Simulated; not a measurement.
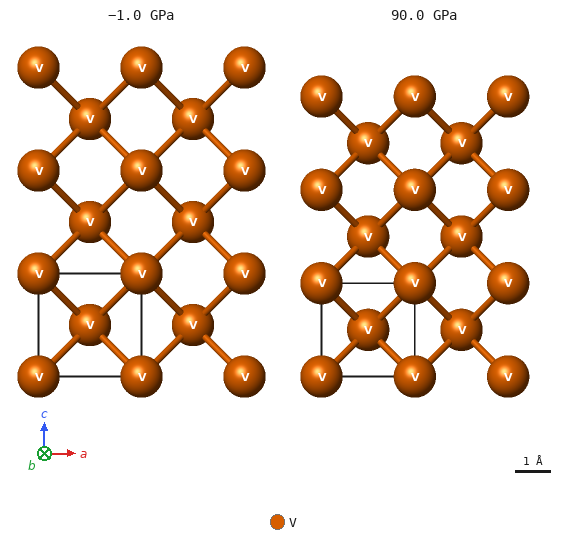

Solid V (set up in Im-3m), relaxed (cell and atoms) at several target pressures. The picture shows the first and the last member. The picture is a ball-and-stick view of the conventional cell (2 times the calculation's cell), repeated 2 × 1 × 3 with one cell outlined, seen along the b axis. Lengths and directions refer to the drawn axes.

Computed with an electronic-structure code: DFT PBE, scalar-relativistic, plane waves, PAW. Set-up: plane-wave cutoff 420 eV; k-point mesh 20 × 20 × 20 at −1.0 to 50.0, 22 × 22 × 22 at 90.0 GPa; occupations gaussian; smearing width 0.1 eV; no spin polarisation; cell and atoms relaxed; force threshold 0.008 eV/Å.

```tsv
pressure (GPa)	volume (Å³/atom)	a (Å)
−1.0	13.529	3.002
0.0	13.462	2.997
1.0	13.391	2.992
4.0	13.178	2.976
12.0	12.693	2.939
25.0	12.044	2.888
50.0	?	?
90.0	10.069	2.721
```

Estimate the missing row from the others, and compare with the calculation.

Murnaghan's form V = V₀(1 + B′P/B₀)^(−1/B′), with V₀ = 13.462 Å³ from the row at zero pressure, fits the other rows with B₀ = 186 GPa and B′ = 3.27 (largest miss 0.007 Å³). At 50.0 GPa it gives 13.462 × (1 + 3.27 × 50.0/186)^(−1/3.27) = 11.100 Å³ per atom. The calculation gives 11.105 Å³/atom (a = 2.811 Å). The estimate is 0.005 Å³/atom too low. From the first member to the last: V–V 3.002 → 2.721 Å, V–V 2.600 → 2.356 Å.

The whole series:

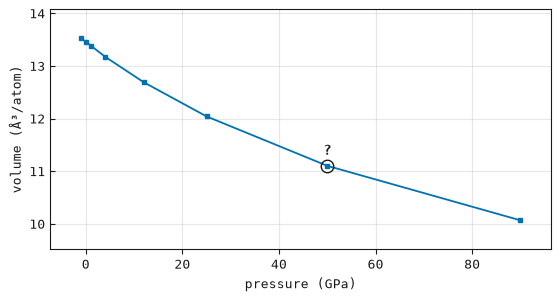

Run times: 8 of the runs behind this needed 8.4 to 19 s of wall time each (median 12 s), on one thread of Arm Neoverse V2 (where recorded). Of these: PBE cell relaxation, 9.3 s. Launch command of the longest: `dft run input.yaml --threads 1 --pin off --max-ram 1331MiB --backend cpu --events-out ev --progress --plain --runs-dir out`. Some hosts were shared with other jobs. The program was a development build.
